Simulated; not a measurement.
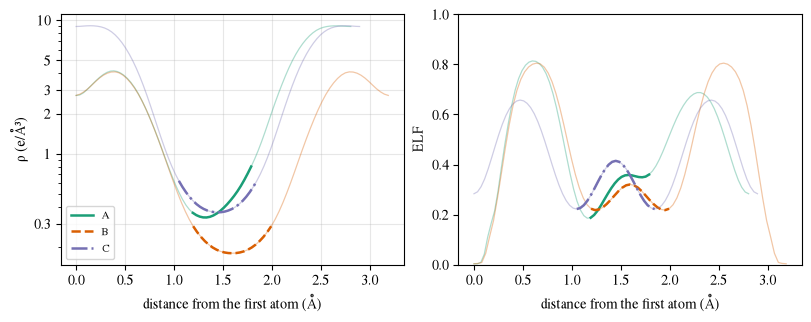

*Zr2Ir. Valence electron density and ELF along straight lines between neighbouring atoms. Thin, pale parts lie inside the atomic spheres.*

Space group I4/mcm; a structure from a database of computed crystals, not necessarily the ambient phase; computed pressure about −5 GPa in this cell; computed without spin polarisation.

Method: DFT PBEsol, scalar-relativistic, plane waves, PAW.

The density is the valence pseudo-density of a PAW calculation; it isn't the true density close to the nuclei.

Which curve belongs to which contact (Ir–Ir, Zr–Ir and Zr–Zr)? The first atom named is at distance zero.

Answer. Curve A: Zr–Ir (2.81 Å): the density is about 0.35 e/Å³ at the midpoint; the ELF is about 0.30 at the midpoint. Curve B: Zr–Zr (3.19 Å): ρ is about 0.18 e/Å³ halfway; the ELF is about 0.30 at the midpoint. Curve C: Ir–Ir (2.90 Å): the density is about 0.36 e/Å³ at the midpoint; the ELF is about 0.40 at the midpoint.

Time and hardware: the PBEsol relaxation behind this (6 atoms in its input) needed 36 s (wall time) on 2 threads of Arm Neoverse V1, with a peak memory of 0.6 GiB. The host was shared, so the time is rough. The program was a development build.
